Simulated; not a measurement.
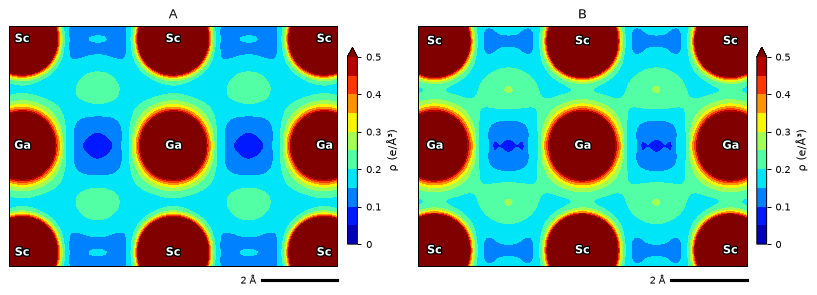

ScGa3. The valence charge density (pseudo) of two cells that differ in size, on the (101) plane of each (indices in the axes of the calculation cell), at one length scale and on one colour scale; one has 15.1 and the other 16.1 Å³ an atom.

Space group Pm-3m.

Level of theory: DFT PBEsol, scalar-relativistic, plane waves, PAW.

Core electrons are frozen (PAW), and the valence fields are smoothed inside the atomic spheres.

The larger cell:

```xyz
4
Lattice="4.0081 0.0000 0.0000 0.0000 4.0081 0.0000 0.0000 0.0000 4.0081" Properties=species:S:1:pos:R:3 pbc="T T T"
Sc    0.0000    0.0000    0.0000
Ga    0.0000    2.0040    2.0040
Ga    2.0040    0.0000    2.0040
Ga    2.0040    2.0040    0.0000
```

The smaller cell: a = 3.927 Å, b = 3.927 Å, c = 3.927 Å, α = 90.00°, β = 90.00°, γ = 90.00°.

**Which panel shows the smaller cell, and what does the compression change?**

Panel B is the smaller cell, by 6 % in volume. From the larger cell to the smaller, Sc–Ga goes from 2.83 to 2.78 Å, and the density at its midpoint from 0.19 to 0.21 e/Å³; the pressure goes from 2.5 to 9 GPa.

Run times: of two timed runs behind this (PBEsol single point; inputs of 4 atoms), the shorter took 18 s of wall time and the longer 19 s, on one thread of Arm Neoverse V1. Launch command: `dft run input.yaml --threads 1 --pin off --max-ram 2560MiB --backend cpu --events-out ev --progress --plain --runs-dir out`. The hosts were shared, and the program was a development build.
